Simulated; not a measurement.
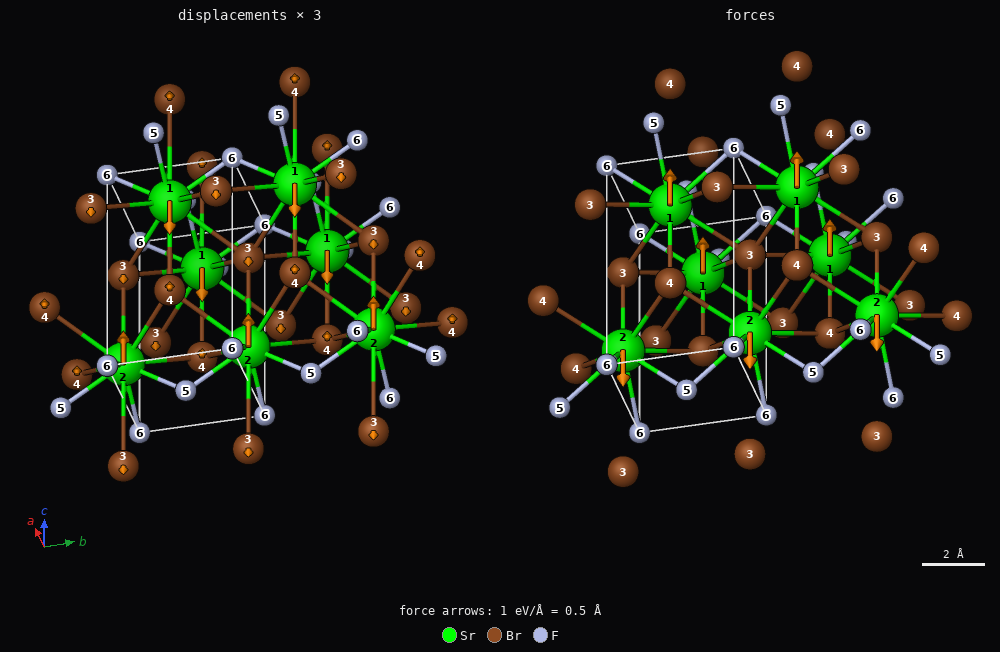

Left: a crystal of SrBrF (set up in P4/nmm) in its unrelaxed database cell, with orange arrows for the displacements applied to it (without the part that the change of the cell carries along). Right: the displaced structure with the computed forces. Besides, the cell is strained by +4.4 % along c and +1.4 % across it (volume +7.4 %). The picture is a ball-and-stick view of the cell of the calculation, repeated 1 × 2 × 1 with one cell outlined, seen from a free direction.

These are results of DFT PBE, scalar-relativistic, plane waves, PAW, not measurements. Set-up: plane-wave cutoff 420 eV; k-point mesh 6 × 6 × 4; occupations gaussian; smearing width 0.02 eV; no spin polarisation.

Q: Describe the distortion and the response.

A: Atoms are displaced by up to 0.44 Å (root mean square over those that move 0.32 Å) relative to the cell: Br3 0.12 Å along −c, Sr1 0.44 Å along −c. No relaxation follows. The energy rises by 226 meV per atom. Pressure: 1.4 GPa before, −1.9 GPa after. The principal stresses (compression positive) are −5.3 GPa along c and −0.2 GPa across it. The largest forces, 2.9 eV/Å, act on Sr1 and Sr2; on Sr1 it points along +c. The forces point straight back along the displacements (cosine −0.99). The gap on the k-mesh goes from 5.18 to 4.05 eV. Some distances before and after: Br–Sr 3.956 → 4.685 Å, Br–Sr 3.425 → 3.023 Å, F–Sr 2.515 → 2.838 Å, Br–Sr 3.229 → 3.178 Å. The space group stays P4/nmm (No. 129).

Time and hardware: of two timed runs behind this (PBE single point; inputs of 6 atoms), the shorter needed 4.9 s of wall time and the longer 6.1 s, on one thread (processor not recorded). Launch command: `dft run input.yaml --threads 1 --pin off --max-ram 1331MiB --backend cpu --events-out ev --progress --plain --runs-dir out`. The program was a development build.
